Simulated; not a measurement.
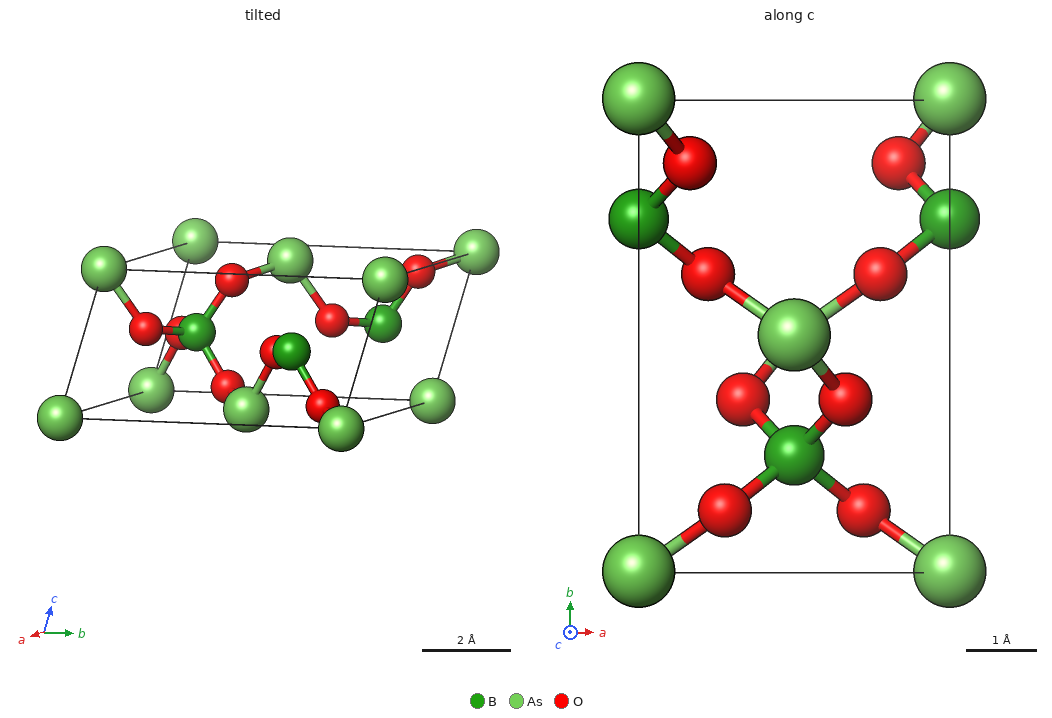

An orthographic ball-and-stick view of the structure, slightly off an axis and along the c axis. The lines enclose the conventional unit cell; boundary atoms appear with their images.

BAsO4, space group C2 (No. 5), a = 6.230 Å, b = 6.813 Å, c = 4.324 Å, α = 90.00°, β = 133.95°, γ = 90.00°. The starting point was a structure as deposited in the Crystallography Open Database. The cell was then strained or its atoms displaced on purpose. It was run through an electronic-structure code as a DFT input.

This one geometry was computed with an electronic-structure code (DFT, plane waves, PAW) at three levels of theory: HSE06, r2SCAN and PBE. It was relaxed with r2SCAN and then strained.

Question: Which level gives the highest pressure at this volume, and what does that say about its equilibrium volume?

Answer: Highest: PBE (9.0 GPa), which points to the largest equilibrium volume. Lowest, with the smallest volume: HSE06 (1.1 GPa). Levels within 0.5 GPa of each other can't be told apart.

Question: How does the band gap change with the level of theory?

Answer: PBE: a gap of 4.86 eV, indirect; r2SCAN: a gap of 5.53 eV, indirect; HSE06: a gap of 6.87 eV, indirect.

Question: Collect the results in a table.

Answer:
| level | cutoff (eV) | k-mesh of the run's cell | gap (eV) | pressure (GPa) |
| --- | --- | --- | --- | --- |
| HSE06 | 420 | 4×4×4 | 6.87 | 1.1 |
| r2SCAN | 500 | 8×8×8 | 5.53 | 2.1 |
| PBE | 420 | 8×8×8 | 4.86 | 9.0 |

Gaps are taken on the k-mesh or band path of each run.

Wall-clock times with 6 atoms in the input: PBE single point, 9.6 s; r2SCAN single point, 22 s; HSE06 single point, 53 s. They ran on 4 threads of Arm Neoverse V1. Launch command: `dft run input.yaml --threads 4 --pin off --max-ram 4608MiB --backend cpu --events-out ev --progress --plain --runs-dir out`. This isn't a like-for-like benchmark. The hosts were shared, so the times are rough. The program was a development build.
